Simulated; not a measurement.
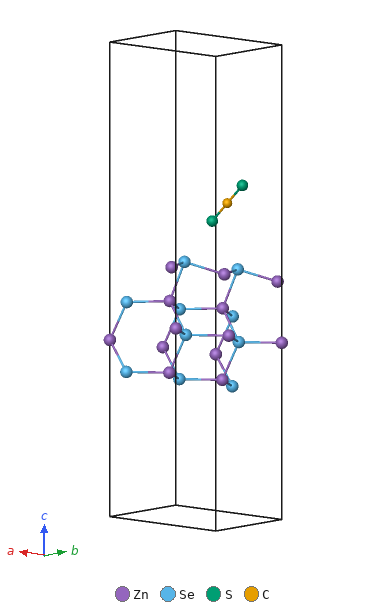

Crystal structure, ball-and-stick style, seen from a general direction. The lines enclose the simulation cell; boundary atoms appear with their images. Finite groups of bonded atoms are drawn whole. Cell: a = 7.997 Å, b = 5.655 Å, c = 27.221 Å, α = 90.00°, β = 90.00°, γ = 90.00°.

Its composition is Zn₈CSe₈S₂. Counting shared atoms by their share gives 8 Zn, 1 C, 8 Se, 2 S, or 19 atoms. Each S is bonded to one C at about 1.6 Å. The C atoms are each bonded to two S in a linear arrangement at about 1.6 Å. Coordination numbers (contacts within bonding distance): Zn 3 to 4 (mean 3.5) and Se 3 to 4 (mean 3.5).

The initial geometry was a structure as deposited in the Crystallography Open Database, from which, or from its relaxed cell, a slab was cut and an adsorbate added. The atoms were relaxed in a fixed cell with DFT PBE+D3(BJ), scalar-relativistic, plane waves, PAW, but for eight held in place.

Some atoms were held in place while the others relaxed, and force components of up to 1.0 eV/Å remain on the held ones.

The PBE+D3(BJ) relaxation behind this (19 atoms in its input) took 13 min of wall time on 4 threads of Arm Neoverse V2, with a peak memory of 2.8 GiB. The command was `dft run input.yaml --threads 4 --pin off --max-ram 10240MiB --backend cpu --events-out ev --progress --plain --runs-dir out`. The host was shared, and the program was a development build.
